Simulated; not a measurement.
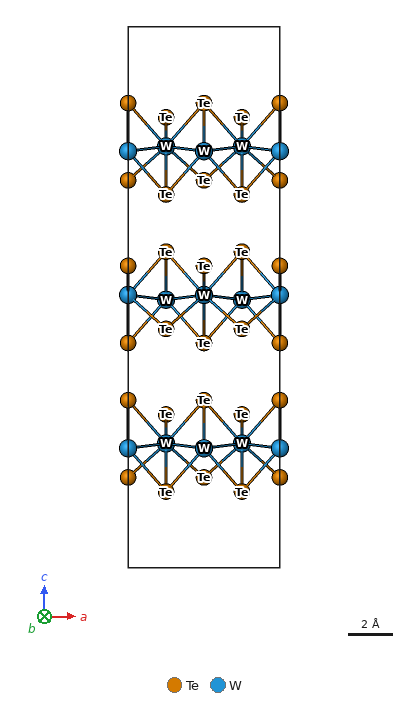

The starting structure (ball-and-stick view of the 2 × 1 repeat of the cell, with the vacuum cut short, along the b axis).

# Geometry relaxation of WTe2 (part 1 of 3)

- system: WTe2 (slab, 18 atoms in the cell)
- method: DFT PBE+D3(BJ), scalar-relativistic, plane waves, PAW, no spin polarisation

The structure derives from an entry of the Crystallography Open Database.

## Input
```yaml
crystal:
  lattice:
    - [3.4833113579, 0.0, 0.0]
    - [0.0, 6.2642610813, 0.0]
    - [0.0, 0.0, 61.6550301194]
  atoms:
    - { symbol: Te, position: [0.5, 0.2023530775, 0.3554252992] }
    - { symbol: Te, position: [0.0, 0.7087950991, 0.3659433295] }
    - { symbol: W, position: [0.0, 0.104072215, 0.3876387668] }
    - { symbol: W, position: [0.5, 0.4596320217, 0.3912057151] }
    - { symbol: Te, position: [0.5, 0.8551199453, 0.4128506622] }
    - { symbol: Te, position: [0.0, 0.3581658144, 0.4234259335] }
    - { symbol: Te, position: [0.0, 0.7976469225, 0.4659996829] }
    - { symbol: Te, position: [0.5, 0.2912049009, 0.4765177131] }
    - { symbol: W, position: [0.5, 0.895927785, 0.4982131504] }
    - { symbol: W, position: [0.0, 0.5403679783, 0.5017800987] }
    - { symbol: Te, position: [0.0, 0.1448800547, 0.5234250459] }
    - { symbol: Te, position: [0.5, 0.6418341856, 0.5340003171] }
    - { symbol: Te, position: [0.5, 0.2023530775, 0.5765740665] }
    - { symbol: Te, position: [0.0, 0.7087950991, 0.5870920968] }
    - { symbol: W, position: [0.0, 0.104072215, 0.608787534] }
    - { symbol: W, position: [0.5, 0.4596320217, 0.6123544823] }
    - { symbol: Te, position: [0.5, 0.8551199453, 0.6339994295] }
    - { symbol: Te, position: [0.0, 0.3581658144, 0.6445747008] }
  periodic: [true, true, false]
basis:
  ecutwfc: 420
kpoints:
  mp_grid: { grid: [10, 6, 1] }
hamiltonian:
  xc: pbe
  dispersion: d3bj
scf:
  occupations: { method: gaussian, width: 0.1 }
output:
  forces: true
  stress: true
  eigenvalues: true
  write_density: true
  write_potential: true
  elf: true
  volumetric_format: npy
relax:
  adjacent_minimum: "off"
  f_tol: 0.005
  max_steps: 80
  cell: { stress_2d_tol: 0.02 }
```

Hardware: 8 threads of Intel Xeon (Emerald Rapids), 192 GiB of memory available, shared host.

Launch command:
```bash
dft run input.yaml --threads 8 --pin off --max-ram 22528MiB --backend cpu --events-out ev --progress --plain --runs-dir out
```

## Output
```
Engine: dft, x86_64-unknown-linux-gnu
Pseudopotentials: kind: paw
Pseudopotential: Te, paw, valence charge 16, recommended cutoff 420 eV (normal), Te.paw
Pseudopotential: W, paw, valence charge 14, recommended cutoff 420 eV (normal), W.paw
Functional definition: PBE
  parameter kappa = 0.804
  parameter beta = 0.06672455060314922
  exchange = pbe_x(kappa = kappa, mu = beta*pi^2/3)
  correlation = pbe_c(beta = beta)
Crystal: 18 atoms, lattice volume = 1345.336 Å³
Basis set: ecut = 420 eV, 26253 PW (Γ), exchange–correlation on 48×90×864 points (8 copies of the dense FFT grid, shifted against one another)
Bands: 166, of which v1, the nominal top of the filled ones, is band 138 counted from 1 (137 counted from 0)
Symmetry: 2 space group operations
Space group: Pm (ITA 6), of the structure as read, at distance tolerance 1.1e-4 Å
k-points: 24 of 60 (time reversal used)
Non-local potential: Te, projectors of the file, l = 0: 2, l = 1: 2, l = 2: 2, l = 3: 2
Non-local potential: W, projectors of the file, l = 0: 3, l = 1: 2, l = 2: 2, l = 3: 1
PAW form: soft (Blöchl's): semilocal exchange-correlation on the pseudo side does not see the compensation charge
PAW one-centre angular grid: Te, 590 points (default); XC on 64 Gauss nodes
PAW one-centre angular grid: W, 590 points (default); XC on 64 Gauss nodes
Initial density: superposition of atomic densities (neutral atoms: chi_scale 0, normalization atom), corrected by the library's trained network
Initial wavefunctions: pseudopotential atomic-orbital guess
Functional: x = pbe(κ = 0.804, μ = 0.2195149727645171), c = pbe(β = 0.06672455060314922)
SCF iter   1: F=—  HF=-146078.465088 eV  |F-HF|=—  |Δ(HF+E_count)|=         —  Δρ=2.44e-3  dr2=3.71e-1  ethr=1.77e-3  ⟨swp⟩=12.7  Hψ=23761  notcnv=0  defer=25
preconditioner: auto → LDOS  [metal: Δε(μ)=0.024 eV  Ē_g=7.483 eV  σ=0.100 eV  W_gap=0.13  n_scr=206 (ndim 8)  ℏωp=10.5 eV  f_vac=0.658  D(μ)=3.13/eV (n_scr^D=12)  β→1.0]
SCF iter   2: F=—  HF=-146078.601645 eV  |F-HF|=—  |Δ(HF+E_count)|=   1.37e-1  Δρ=2.93e-3  dr2=1.71e0  ethr=1.34e-4  ⟨swp⟩=4.1  Hψ=10291  notcnv=0  defer=445
SCF iter   3: F=—  HF=-146078.478250 eV  |F-HF|=—  |Δ(HF+E_count)|=   1.23e-1  Δρ=1.10e-3  dr2=1.29e-1  ethr=1.34e-4  ⟨swp⟩=3.3  Hψ=7304  notcnv=0  defer=430
SCF iter   4: F=—  HF=-146078.464612 eV  |F-HF|=—  |Δ(HF+E_count)|=   1.36e-2  Δρ=2.86e-4  dr2=5.00e-3  ethr=4.67e-5  ⟨swp⟩=3.0  Hψ=5845  notcnv=0  defer=377
SCF iter   5: F=—  HF=-146078.463647 eV  |F-HF|=—  |Δ(HF+E_count)|=   9.66e-4  Δρ=6.81e-5  dr2=1.99e-4  ethr=1.81e-6  ⟨swp⟩=3.8  Hψ=7981  notcnv=0  defer=338
SCF iter   6: F=—  HF=-146078.463627 eV  |F-HF|=—  |Δ(HF+E_count)|=   1.97e-5  Δρ=2.82e-5  dr2=4.40e-5  ethr=7.22e-8  ⟨swp⟩=3.4  Hψ=6930  notcnv=0  defer=312
SCF iter   7: F=—  HF=-146078.463767 eV  |F-HF|=—  |Δ(HF+E_count)|=   1.40e-4  Δρ=1.06e-5  dr2=7.30e-6  ethr=1.59e-8  ⟨swp⟩=2.8  Hψ=5573  notcnv=0  defer=226
SCF iter   8: F=—  HF=-146078.463767 eV  |F-HF|=—  |Δ(HF+E_count)|=   5.95e-7  Δρ=4.29e-6  dr2=4.83e-7  ethr=2.64e-9  ⟨swp⟩=3.0  Hψ=5384  notcnv=0  defer=226
SCF iter   9: F=—  HF=-146078.463768 eV  |F-HF|=—  |Δ(HF+E_count)|=   6.24e-7  Δρ=2.08e-6  dr2=2.60e-7  ethr=3.62e-11  ⟨swp⟩=30.2  Hψ=48902  notcnv=0
SCF iter  10: F=-146078.463768 eV  HF=-146078.463768 eV  |F-HF|=6.73e-8  |Δ(HF+E_count)|=   1.34e-7  Δρ=9.33e-7  dr2=2.02e-8  ethr=3.62e-11  ⟨swp⟩=13.0  Hψ=31592  notcnv=0
SCF 1 converged in 10 iterations: F = -146078.463768 eV  dr2 = 2.02e-8
  greatest PAW one-centre occupation: 0.999 electrons in one spin orbital (limit 2), on the W atom at site 3 (counted from 0), in its partial waves of l = 0
relax step   1: F+E_penalty+E_count = -146078.46376808 eV  Δ(F+E_penalty+E_count) = +0.000e0 eV  max|allowed force component| = 2.604e-1 eV/Å  Δτ_max = 0.0000 Å  P = -0.127 N/m  Ω = 1345.336 Å³  fix = [c, alpha, beta]  reactions: c +0.000 N/m; alpha +0.000 N/m/rad  (10 SCF iters, dr2 threshold 1.00e-7 eV, accepted)
Crystal: 18 atoms, lattice volume = 1334.923 Å³
Basis set: ecut = 420 eV, 26109 PW (Γ), exchange–correlation on 48×90×864 points (8 copies of the dense FFT grid, shifted against one another)
Initial density: handed on by an earlier stage of this run
Initial wavefunctions: those handed on with the density
iter 1 solved again at ethr=2.50e-5 eV; its pass at ethr=3.10e-3 eV (dr2=6.89e-2 eV) is discarded
SCF iter   1: F=—  HF=-146078.420911 eV  |F-HF|=—  |Δ(HF+E_count)|=         —  Δρ=1.90e-3  dr2=6.14e-2  ethr=2.50e-5  ⟨swp⟩=4.2  Hψ=24084  notcnv=0  defer=2
preconditioner: auto → LDOS  [metal: Δε(μ)=0.034 eV  Ē_g=7.477 eV  σ=0.100 eV  W_gap=0.19  n_scr=206 (ndim 8)  ℏωp=10.6 eV  f_vac=0.656  D(μ)=3.33/eV (n_scr^D=12)  β→1.0]
SCF iter   2: F=—  HF=-146078.425501 eV  |F-HF|=—  |Δ(HF+E_count)|=   4.59e-3  Δρ=1.22e-3  dr2=8.13e-2  ethr=2.22e-5  ⟨swp⟩=2.9  Hψ=8531  notcnv=0
SCF iter   3: F=—  HF=-146078.416791 eV  |F-HF|=—  |Δ(HF+E_count)|=   8.71e-3  Δρ=5.55e-4  dr2=1.69e-2  ethr=2.22e-5  ⟨swp⟩=3.0  Hψ=7566  notcnv=0
SCF iter   4: F=—  HF=-146078.415286 eV  |F-HF|=—  |Δ(HF+E_count)|=   1.50e-3  Δρ=1.80e-4  dr2=1.24e-3  ethr=6.12e-6  ⟨swp⟩=2.2  Hψ=5101  notcnv=0  defer=2
SCF iter   5: F=—  HF=-146078.415366 eV  |F-HF|=—  |Δ(HF+E_count)|=   7.93e-5  Δρ=5.67e-5  dr2=8.95e-5  ethr=4.50e-7  ⟨swp⟩=3.0  Hψ=6901  notcnv=0  defer=2
SCF iter   6: F=—  HF=-146078.415354 eV  |F-HF|=—  |Δ(HF+E_count)|=   1.19e-5  Δρ=2.60e-5  dr2=1.40e-5  ethr=3.24e-8  ⟨swp⟩=3.1  Hψ=7452  notcnv=0  defer=2
SCF iter   7: F=—  HF=-146078.415355 eV  |F-HF|=—  |Δ(HF+E_count)|=   8.68e-7  Δρ=1.10e-5  dr2=7.61e-6  ethr=5.07e-9  ⟨swp⟩=3.1  Hψ=8067  notcnv=0  defer=2
SCF iter   8: F=-146078.415355 eV  HF=-146078.415355 eV  |F-HF|=3.35e-8  |Δ(HF+E_count)|=   2.08e-7  Δρ=3.62e-6  dr2=3.59e-7  ethr=6.52e-10  ⟨swp⟩=22.5  Hψ=48854  notcnv=0
SCF 2 converged in 8 iterations: F = -146078.415355 eV  dr2 = 3.59e-7
[... from here on the iterations of each SCF are left out, up to the last one ...]
relax step   2: F+E_penalty+E_count = -146078.41535450 eV  Δ(F+E_penalty+E_count) = +4.841e-2 eV  max|allowed force component| = 5.281e-1 eV/Å  Δτ_max = 0.1295 Å  P = +0.048 N/m  Ω = 1334.923 Å³  energy of the carried Pulay correction = +7.884e-4 eV  fix = [c, alpha, beta]  (8 SCF iters, dr2 threshold 1.80e-6 eV, rejected (line search))
Crystal: 18 atoms, lattice volume = 1340.957 Å³
Basis set: ecut = 420 eV, 26205 PW (Γ), exchange–correlation on 48×90×864 points (8 copies of the dense FFT grid, shifted against one another)
preconditioner: auto → LDOS  [metal: Δε(μ)=0.008 eV  Ē_g=7.483 eV  σ=0.100 eV  W_gap=0.04  n_scr=206 (ndim 8)  ℏωp=10.5 eV  f_vac=0.657  D(μ)=3.32/eV (n_scr^D=12)  β→1.0]
SCF 3 converged in 14 iterations: F = -146078.475635 eV  dr2 = 1.16e-12
relax step   3: F+E_penalty+E_count = -146078.47563532 eV  Δ(F+E_penalty+E_count) = -1.187e-2 eV  max|allowed force component| = 2.010e-2 eV/Å  Δτ_max = 0.0537 Å  P = +0.107 N/m  Ω = 1340.957 Å³  energy of the carried Pulay correction = +3.308e-4 eV  fix = [c, alpha, beta]  reactions: c +0.000 N/m; alpha +0.000 N/m/rad  (14 SCF iters, accepted)
Crystal: 18 atoms, lattice volume = 1341.159 Å³
Basis set: ecut = 420 eV, 26213 PW (Γ), exchange–correlation on 48×90×864 points (8 copies of the dense FFT grid, shifted against one another)
preconditioner: auto → LDOS  [metal: Δε(μ)=0.024 eV  Ē_g=7.482 eV  σ=0.100 eV  W_gap=0.13  n_scr=206 (ndim 8)  ℏωp=10.5 eV  f_vac=0.656  D(μ)=3.28/eV (n_scr^D=12)  β→1.0]
SCF 4 converged in 8 iterations: F = -146078.475948 eV  dr2 = 1.66e-8
relax step   4: F+E_penalty+E_count = -146078.47594803 eV  Δ(F+E_penalty+E_count) = -3.127e-4 eV  max|allowed force component| = 1.570e-2 eV/Å  Δτ_max = 0.0159 Å  P = -0.093 N/m  Ω = 1341.159 Å³  energy of the carried Pulay correction = +3.155e-4 eV  fix = [c, alpha, beta]  reactions: c -0.000 N/m; alpha +0.000 N/m/rad  (8 SCF iters, dr2 threshold 2.52e-8 eV, accepted)
Crystal: 18 atoms, lattice volume = 1340.449 Å³
Basis set: ecut = 420 eV, 26189 PW (Γ), exchange–correlation on 48×90×864 points (8 copies of the dense FFT grid, shifted against one another)
preconditioner: auto → LDOS  [metal: Δε(μ)=0.026 eV  Ē_g=7.482 eV  σ=0.100 eV  W_gap=0.15  n_scr=206 (ndim 8)  ℏωp=10.5 eV  f_vac=0.656  D(μ)=3.28/eV (n_scr^D=12)  β→1.0]
SCF 5 converged in 7 iterations: F = -146078.476093 eV  dr2 = 6.43e-9
relax step   5: F+E_penalty+E_count = -146078.47609273 eV  Δ(F+E_penalty+E_count) = -1.447e-4 eV  max|allowed force component| = 5.342e-3 eV/Å  Δτ_max = 0.0066 Å  P = -0.018 N/m  Ω = 1340.449 Å³  energy of the carried Pulay correction = +3.692e-4 eV  fix = [c, alpha, beta]  reactions: c -0.000 N/m; alpha +0.000 N/m/rad  (7 SCF iters, dr2 threshold 1.54e-8 eV, accepted)
Crystal: 18 atoms, lattice volume = 1340.375 Å³
preconditioner: auto → LDOS  [metal: Δε(μ)=0.027 eV  Ē_g=7.483 eV  σ=0.100 eV  W_gap=0.15  n_scr=206 (ndim 8)  ℏωp=10.5 eV  f_vac=0.656  D(μ)=3.28/eV (n_scr^D=12)  β→1.0]
SCF 6 converged in 8 iterations: F = -146078.476125 eV  dr2 = 1.56e-9
relax step   6: F+E_penalty+E_count = -146078.47612451 eV  Δ(F+E_penalty+E_count) = -3.178e-5 eV  max|allowed force component| = 1.306e-3 eV/Å  Δτ_max = 0.0043 Å  P = +0.005 N/m  Ω = 1340.375 Å³  energy of the carried Pulay correction = +3.748e-4 eV  fix = [c, alpha, beta]  reactions: c +0.000 N/m; alpha -0.000 N/m/rad  (8 SCF iters, dr2 threshold 1.78e-9 eV, accepted)
Crystal: 18 atoms, lattice volume = 1340.268 Å³
Basis set: ecut = 420 eV, 26181 PW (Γ), exchange–correlation on 48×90×864 points (8 copies of the dense FFT grid, shifted against one another)
preconditioner: auto → LDOS  [metal: Δε(μ)=0.027 eV  Ē_g=7.483 eV  σ=0.100 eV  W_gap=0.15  n_scr=206 (ndim 8)  ℏωp=10.5 eV  f_vac=0.656  D(μ)=3.26/eV (n_scr^D=12)  β→1.0]
SCF 7 converged in 12 iterations: F = -146078.476142 eV  dr2 = 1.97e-12
relax step   7: F+E_penalty+E_count = -146078.47614203 eV  Δ(F+E_penalty+E_count) = -1.752e-5 eV  max|allowed force component| = 1.029e-3 eV/Å  Δτ_max = 0.0054 Å  P = +0.005 N/m  Ω = 1340.268 Å³  energy of the carried Pulay correction = +3.829e-4 eV  fix = [c, alpha, beta]  reactions: c +0.000 N/m; alpha -0.000 N/m/rad  (12 SCF iters, accepted)
Initial wavefunctions: pseudopotential atomic-orbital guess (no wavefunctions were taken with the density)
iter 1 solved again at ethr=1.23e-7 eV; its pass at ethr=3.10e-3 eV (dr2=3.39e-4 eV) is discarded
SCF iter   1: F=—  HF=-146078.475588 eV  |F-HF|=—  |Δ(HF+E_count)|=         —  Δρ=3.68e-6  dr2=2.66e-8  ethr=1.23e-7  ⟨swp⟩=6.5  Hψ=41419  notcnv=0
eigensolver tolerance schedule: the retry pair's looser diagonalisation over-reported the residual by 12740.84 of it (diagonalisation noise at 1.02 of the residual, at the tolerance the schedule requests for it); recorded, not acted on — ethr = c·dr2/N_el stays at c = 1.0e-1
preconditioner: auto → LDOS  [metal: Δε(μ)=0.027 eV  Ē_g=7.483 eV  σ=0.100 eV  W_gap=0.15  n_scr=206 (ndim 8)  ℏωp=10.5 eV  f_vac=0.656  D(μ)=3.27/eV (n_scr^D=12)  β→1.0]
SCF iter   2: F=—  HF=-146078.475752 eV  |F-HF|=—  |Δ(HF+E_count)|=   1.64e-4  Δρ=7.31e-7  dr2=6.07e-9  ethr=9.63e-12  ⟨swp⟩=6.9  Hψ=17000  notcnv=0
SCF iter   3: F=—  HF=-146078.475752 eV  |F-HF|=—  |Δ(HF+E_count)|=   1.16e-9  Δρ=3.12e-7  dr2=3.36e-9  ethr=2.20e-12  ⟨swp⟩=3.0  Hψ=8297  notcnv=0
SCF iter   4: F=—  HF=-146078.475752 eV  |F-HF|=—  |Δ(HF+E_count)|=   4.25e-9  Δρ=1.07e-7  dr2=6.24e-10  ethr=1.22e-12  ⟨swp⟩=3.1  Hψ=7760  notcnv=0
SCF iter   5: F=—  HF=-146078.475752 eV  |F-HF|=—  |Δ(HF+E_count)|=   2.59e-9  Δρ=3.57e-8  dr2=5.96e-11  ethr=1.00e-12  ⟨swp⟩=1.5  Hψ=4063  notcnv=0
SCF iter   6: F=—  HF=-146078.475752 eV  |F-HF|=—  |Δ(HF+E_count)|=   1.98e-9  Δρ=2.15e-8  dr2=1.31e-11  ethr=1.00e-12  ⟨swp⟩=1.2  Hψ=4004  notcnv=0
SCF iter   7: F=—  HF=-146078.475752 eV  |F-HF|=—  |Δ(HF+E_count)|=   1.75e-9  Δρ=1.25e-8  dr2=5.91e-12  ethr=1.00e-12  ⟨swp⟩=16.4  Hψ=27672  notcnv=0
SCF iter   8: F=-146078.475752 eV  HF=-146078.475752 eV  |F-HF|=2.33e-10  |Δ(HF+E_count)|=  9.31e-10  Δρ=4.64e-9  dr2=4.25e-13  ethr=1.00e-12  ⟨swp⟩=7.1  Hψ=17427  notcnv=0
SCF 8 converged in 8 iterations: F = -146078.475752 eV  dr2 = 4.25e-13
relax step   8: F+E_penalty+E_count = -146078.47575180 eV  Δ(F+E_penalty+E_count) = +3.902e-4 eV  max|allowed force component| = 1.031e-3 eV/Å  Δτ_max = 0.0000 Å  P = +0.005 N/m  Ω = 1340.268 Å³  fix = [c, alpha, beta]  reactions: c +0.000 N/m; alpha -0.000 N/m/rad  stress off target by 5.53e-3 N/m on what of the cell is left free  SCF on the basis re-selected at this cell (its energy is not comparable with the rows above)  (8 SCF iters)
```

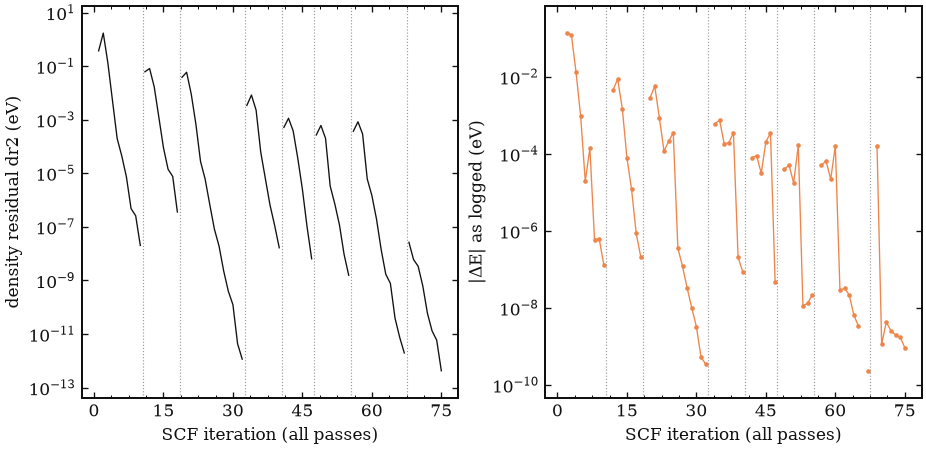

Convergence of the self-consistent field: density residual dr2 and size of the energy change against the SCF iteration. The dotted lines part the SCF passes of the relaxation: geometry steps, rejected trials and re-solves on a re-selected basis. The 8 passes take 7 to 14 iterations each, 75 in all.

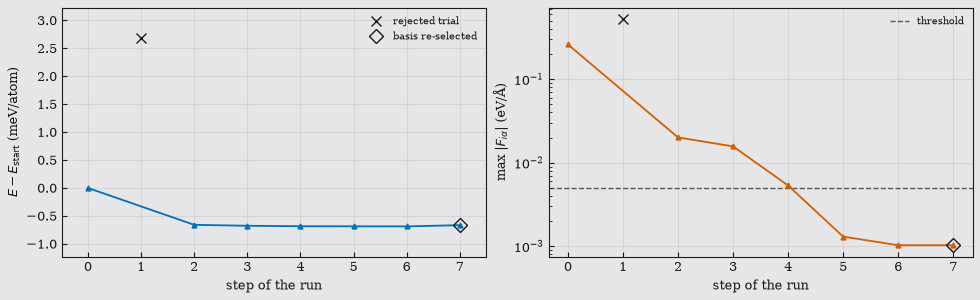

Progress of the relaxation, step by step (the first geometry is step 0 here and step 1 in the log).

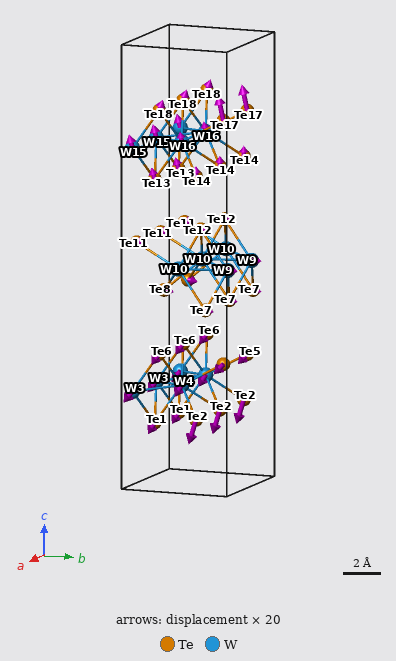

The starting structure with the displacements (without the part carried along by the change of the cell) as pink arrows, magnified 20 times (ball-and-stick view of the 2 × 1 repeat of the cell, with the vacuum cut short, seen slightly off an axis). The largest moves relative to the cell, 0.074 Å, are those of Te2 and Te17. By element the largest moves are Te 0.074 Å, W 0.043 Å. In the plane the drawn cell goes a 6.967 → 6.945 Å (−0.3 %), b 6.264 → 6.260 Å (−0.1 %). Among the contacts that change: Te2–W3 2.814 → 2.827 Å, W16–Te17 2.814 → 2.825 Å, W15–Te18 2.721 → 2.727 Å, Te14–W15 2.814 → 2.808 Å. Over 6 geometry steps the energy falls by 0.7 meV per atom. Largest force component: 0.26 eV/Å at the start, 0.001 eV/Å at the end. The line search rejected the trial step at point 1 (counted from 0) and went back. A last SCF at the same geometry on a re-selected plane-wave basis shifts the energy by +0.0 meV per atom. (Atoms are counted from 1 in the order of the input.)

Time and hardware: the PBE+D3(BJ) cell relaxation behind this (18 atoms in its input) took 11 min (wall time) on 8 threads of Intel Xeon Platinum 8559C (Emerald Rapids). The machine was shared with other jobs. The program was a development build.
